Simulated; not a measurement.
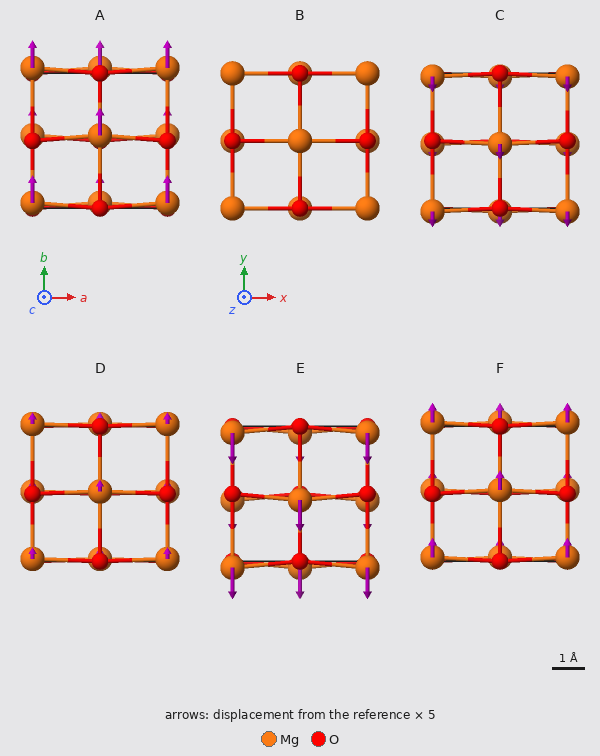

Energy scan for solid MgO (Fm-3m), in which the whole Mg sublattice is shifted rigidly, along Cartesian [0 1 0], all else fixed. Style: ball-and-stick. Shown: the conventional cell (4 times the calculation's cell), along the c axis. Purple arrows: displacements from the reference. Lengths and directions refer to the drawn axes.

These are results of an electronic-structure code, DFT PBE, scalar-relativistic, plane waves, PAW, not measurements. Set-up: plane-wave cutoff 420 eV; k-point mesh 10 × 10 × 10; occupations gaussian; smearing width 0.05 eV; no spin polarisation. Energies (free energies at the smearing named) are counted from the relaxed crystal.

### Rank the frames from lowest to highest energy.

Lowest first: B (the displacement 0.00 Å, 0.0 meV/cell), D (the displacement 0.075 Å, 13.6 meV/cell), C (the displacement −0.10 Å, 24.5 meV/cell), F (the displacement 0.125 Å, 39.0 meV/cell), A (the displacement 0.175 Å, 80.7 meV/cell), E (the displacement −0.20 Å, 108.9 meV/cell). Over the whole scan: the lowest computed point lies at the displacement 0.00 Å (0.0 meV/cell). At the ends of the scan the energy is 108.9 meV/cell (−0.20 Å) and 108.9 meV/cell (0.20 Å). The curvature at zero is about 4.8 eV/Å² per cell. The well is symmetric. At the highest point the shortest interatomic distance is 1.93 Å, against 2.13 Å in the reference. The distortion takes the space group from Fm-3m to I4mm.

Time and hardware: 9 of the runs behind this (PBE single point; inputs of 2 atoms) needed 1.8 to 4 s of wall time each (median 3.7 s), on one thread of Arm Neoverse N1. Launch command: `dft run input.yaml --threads 1 --pin off --max-ram 2560MiB --backend cpu --events-out ev --progress --plain --runs-dir out`. The hosts were shared, so the times are rough. The program was a development build.
